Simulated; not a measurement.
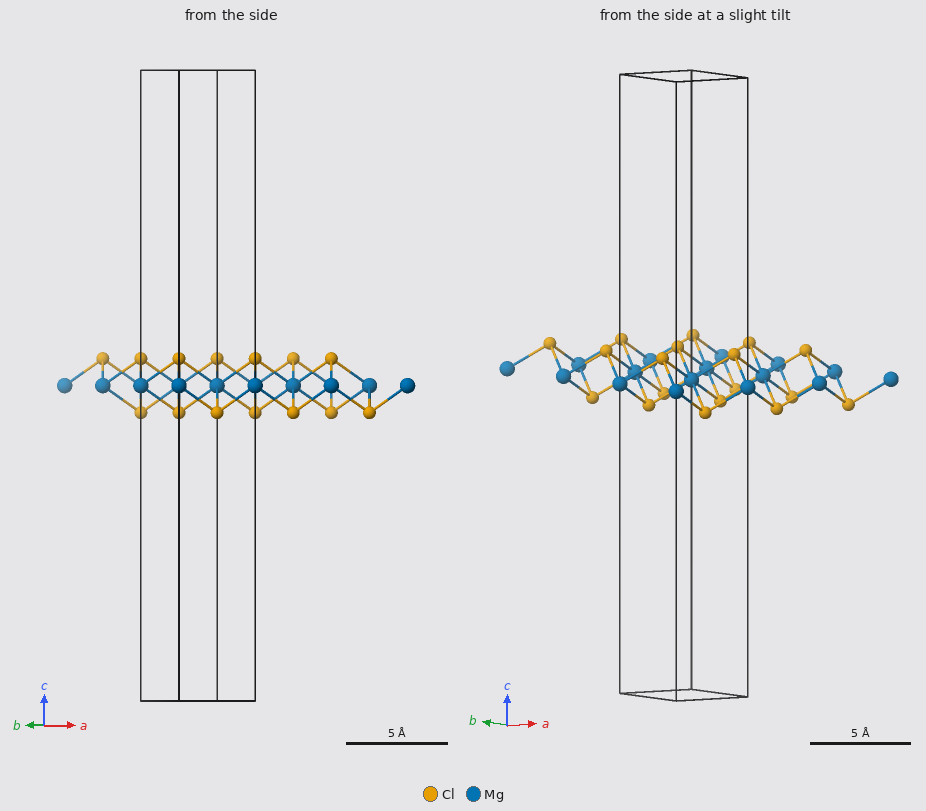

A ball-and-stick picture of a periodic sheet, seen from the side and from the side at a slight tilt. The surface normal points up in side views; the box is the simulation cell. 3×3 cells are drawn in the plane, with atoms at the edges repeated.

The cell holds 1 Mg, 2 Cl.

Question: With which atoms do the two faces end?

Answer: The top face ends in Cl, the bottom face in Cl. The two faces are alike.

Question: What height do the atoms span?

Answer: About 2.7 Å from the lowest to the highest atom, with about 29 Å of vacuum to the next image.

Question: State the number of planes and their content from above.

Answer: Three planes: Cl / Mg / Cl.

Question: What does the bonding look like?

Answer: The neighbours of Cl are three Mg in a trigonal pyramidal arrangement at about 2.5 to 2.6 Å. Mg is linked to six Cl in a distorted octahedral arrangement at about 2.5 to 2.6 Å. The contacts within bonding distance build MgCl2 layers parallel to the surface.

Origin of the cell: a structure based on an entry of the Crystallography Open Database, from which a slab or single sheet was cut. The cell was then strained or its atoms displaced on purpose. The atoms were relaxed in a fixed cell with the program, DFT PBE+D3(BJ), scalar-relativistic, plane waves, PAW.

Cost: the PBE+D3(BJ) relaxation behind this (3 atoms in its input) took 35 s on one thread (processor not recorded). The program was a development build.
